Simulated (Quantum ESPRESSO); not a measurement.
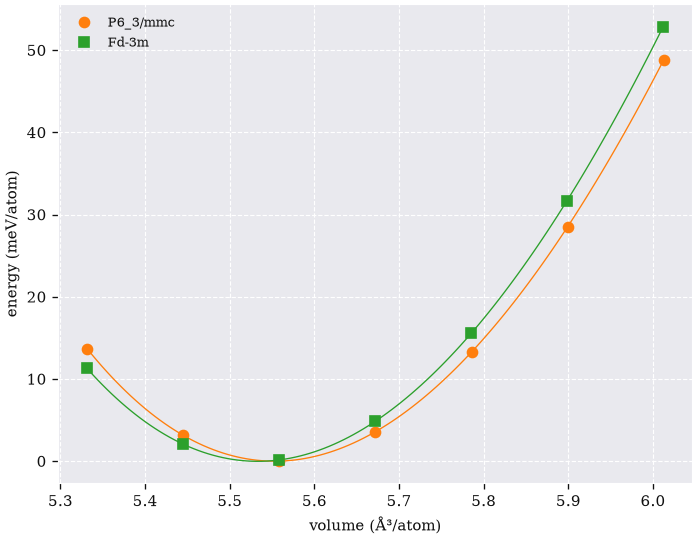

The plot gives the computed energy against volume, with one curve for each structure, for C. Each energy curve has its own zero, so the curves don't rank the structures.

How it was computed, with Quantum ESPRESSO 7.5: plane-wave DFT, no spin polarisation; energies at scaled volumes of the given cell, shape and fractions fixed, counted from the fit's minimum, third-order Birch-Murnaghan fit. Level: LDA.

occupations Fermi–Dirac; smearing width 0.05 eV; potentials PseudoDojo 0.4.1 SR LDA standard; wave cutoff 1116 eV; density cutoff 4463 eV.

Settings that differ: P6_3/mmc: k mesh 12×12×7; Fd-3m: k mesh 13×13×13.

Order the curves by fitted equilibrium volume, smallest first.

Answer. Fd-3m 5.533, P6_3/mmc 5.553 Å³/atom.

Keep in mind: the atomic fractions, and in a volume scan the shape, are frozen while scaling, which makes layered, chain and framework solids too stiff.

Of two timed runs behind this (LDA equation of state; inputs of 2 to 4 atoms), the shorter took 51 s of wall time and the longer 3 min, on one thread of Arm Neoverse V1 or Intel Xeon Platinum 8488C (Sapphire Rapids). The hosts were shared with other jobs, which can slow a run.
